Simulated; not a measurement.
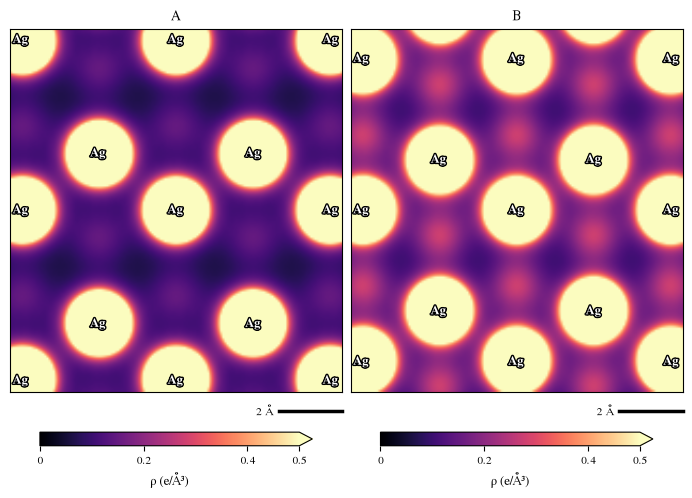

Ag. The valence electron density of two cells that differ in size and shape, on the (110) plane of each (indices in the axes of the calculation cell), at one length scale and on one colour scale; one has 16.0 and the other 20.3 Å³ an atom.

Space group P6₃/mmc.

Computed with an electronic-structure code, DFT PBEsol, scalar-relativistic, plane waves, PAW.

Core electrons are frozen (PAW), and the valence fields are smoothed inside the atomic spheres.

The larger cell:

```
CELL_PARAMETERS angstrom
3.09643 0.00000 0.00000
-1.54821 2.68159 0.00000
0.00000 0.00000 4.87834
ATOMIC_POSITIONS crystal
Ag 0.33333 0.66667 0.25000
Ag 0.66667 0.33333 0.75000
```

The smaller cell: a = 2.752 Å, b = 2.752 Å, c = 4.878 Å, α = 90.00°, β = 90.00°, γ = 120.00°.

Which is the denser cell? Describe the effect of the change.

Answer. Panel B is the smaller cell, by 21 % in volume. From the larger cell to the smaller, one Ag–Ag contact goes from 3.02 to 2.91 Å, and the density at its midpoint from 0.17 to 0.22 e/Å³; the pressure goes from −13 to 7 GPa.

Of two timed runs behind this (PBEsol single point; inputs of 2 atoms), the shorter needed 9.6 s of wall time and the longer 13 s, on 2 threads of Arm Neoverse V1. The hosts were shared with other jobs. The program was a development build.
